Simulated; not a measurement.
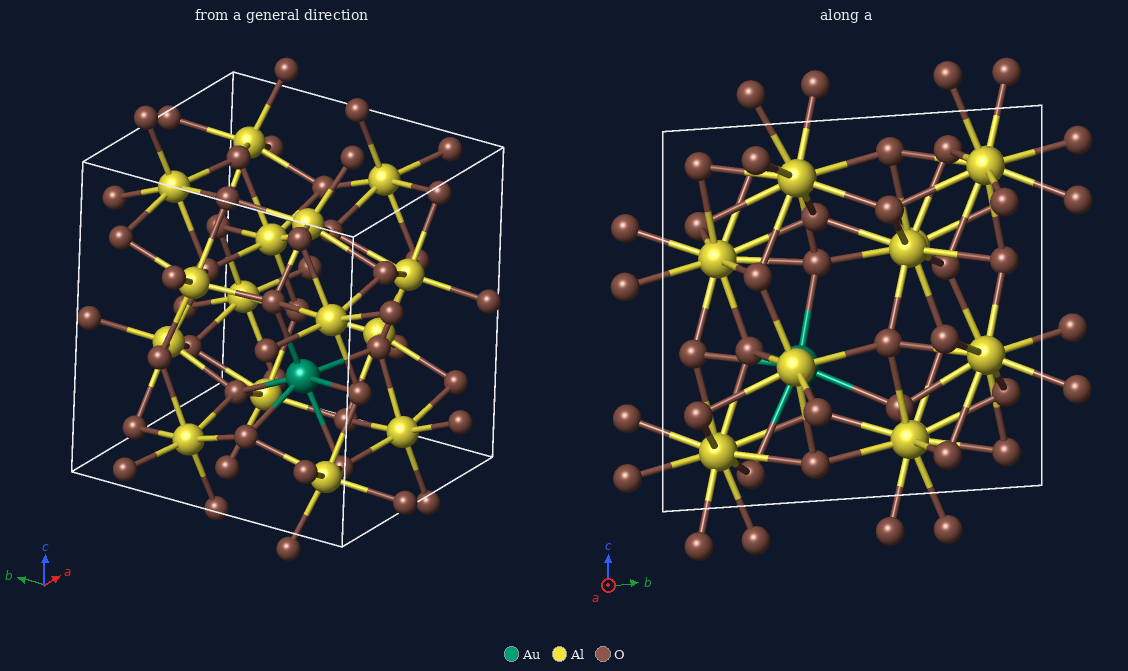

An orthographic ball-and-stick view of the structure, from a general direction and along the a axis. One simulation cell is framed, with atoms on its boundary repeated. Some neighbours outside the box are added.

The composition is Al15AuO24.

What does the coordination shell of Al look like?

Each Al has six O in a distorted octahedral arrangement. Some metal-metal contacts may not be counted.

What is Au bonded to?

Six O. Some metal-metal contacts may not be counted.

Is the bonded network molecular, chain-like, layered or three-dimensional?

The bonds build a three-dimensional framework.

The structure was taken from a structure as deposited in the Crystallography Open Database, repeated into a supercell with a point defect put in. The atoms were relaxed in a fixed cell with DFT, PBE, plane-wave PAW, scalar-relativistic.

At this level of theory the cell isn't at rest (compressed, at 16 GPa), so its distances can differ from those at equilibrium, the more so the softer the solid.

Run time: the run behind this (40 atoms in its input) took 1.9 min on one thread of Intel Xeon 6975P-C (Granite Rapids). Launch command: `dft run input.yaml --threads 1 --pin off --max-ram 3072MiB --backend cpu --events-out ev --progress --plain --runs-dir out`. The host was shared, and the program was a development build.
